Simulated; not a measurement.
## Electronic structure of Ni in real space

```yaml
crystal:
  lattice:
    - [2.44802, 0.00000, 0.00000]
    - [-1.22401, 2.12005, 0.00000]
    - [0.00000, 0.00000, 4.07281]
  atoms:
    - { symbol: Ni, position: [0.66667, 0.33333, 0.75000] }
    - { symbol: Ni, position: [0.33333, 0.66667, 0.25000] }
```

Space group P6₃/mmc; a cell that goes back to a database of computed crystals (as listed there, or changed since), not necessarily the ambient phase; spin-polarised.

Theory: Kohn-Sham DFT of a periodic cell, PBE0, built-in PAW.

Core electrons are frozen (PAW), and the valence fields are smoothed inside the atomic spheres.

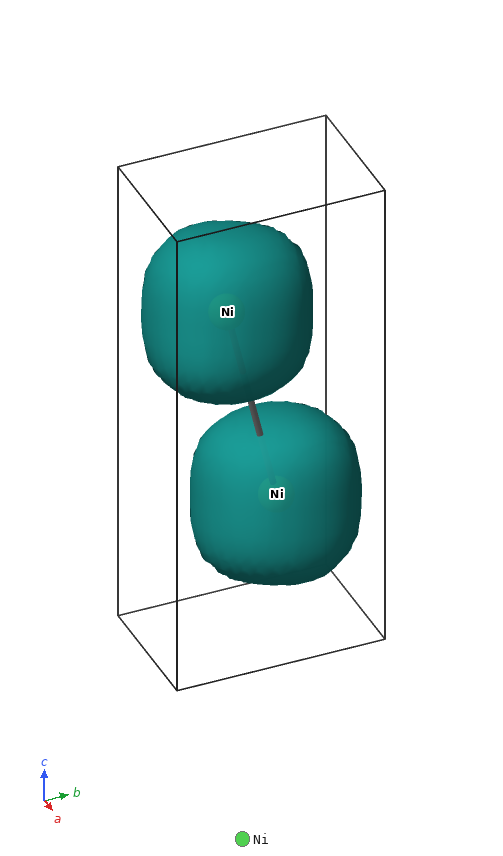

Figure 1. Isosurface of the spin density (up minus down) at +0.04 e/Å³ (teal), seen slightly off an axis. Sticks mark near contacts.

Where is the spin, and how is it ordered?

The largest spin moments sit on Ni: +0.8 μB (×2) in one cell of 2 atoms: parallel main moments (a ferromagnetic arrangement) in this solution. The cell of the calculation (2 atoms) carries 1.4 μB of net spin moment.

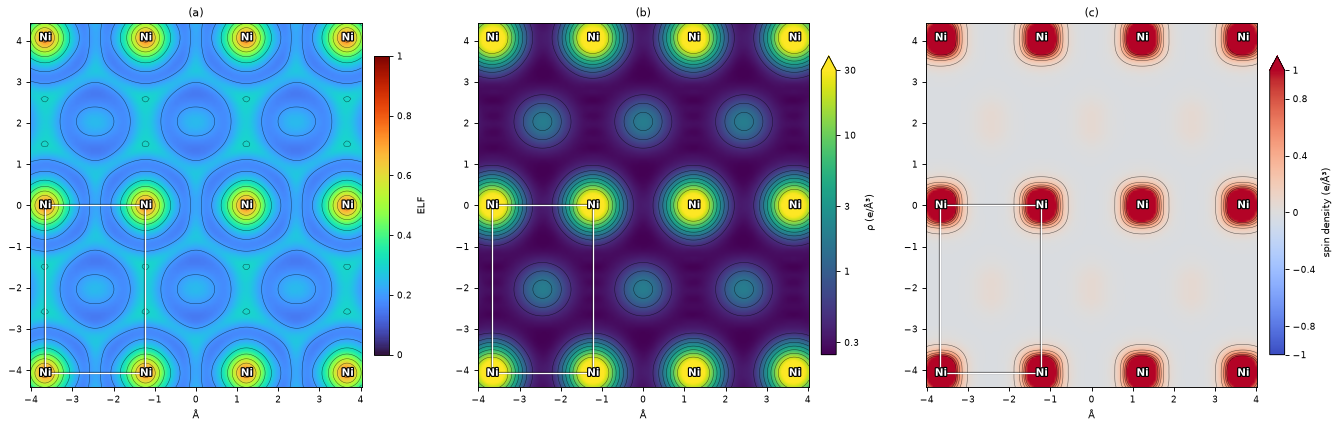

Figure 2. (a) ELF; (b) valence pseudo-density; (c) magnetisation density (up minus down) on the (100) plane of the conventional cell.

Describe what can be read from this map.

- The section cuts through Ni sites.
- Atoms just off the plane (Ni, 0.7 Å away) can leave unmarked features too.
- Ni–Ni (2.45 Å): the density is about 0.35 e/Å³ at the midpoint; the ELF is about 0.20 at the midpoint; no shared electron pair shows on this line.
- Between the atoms the lowest density in this plane is 0.24 e/Å³.
- The features right at Ni lie inside the PAW spheres, where the map follows smoothed inner orbitals and isn't to be read closely.

Metal or insulator at this level of theory?

It is metallic or semimetallic at this level of theory: no gap opens.

Time and hardware: the PBE0 single point behind this (2 atoms in its input) took 47 s on one NVIDIA H100 GPU, with 2 threads of AMD EPYC 7R13 (Zen 3). The host was shared, so the time is rough. The program was a development build.
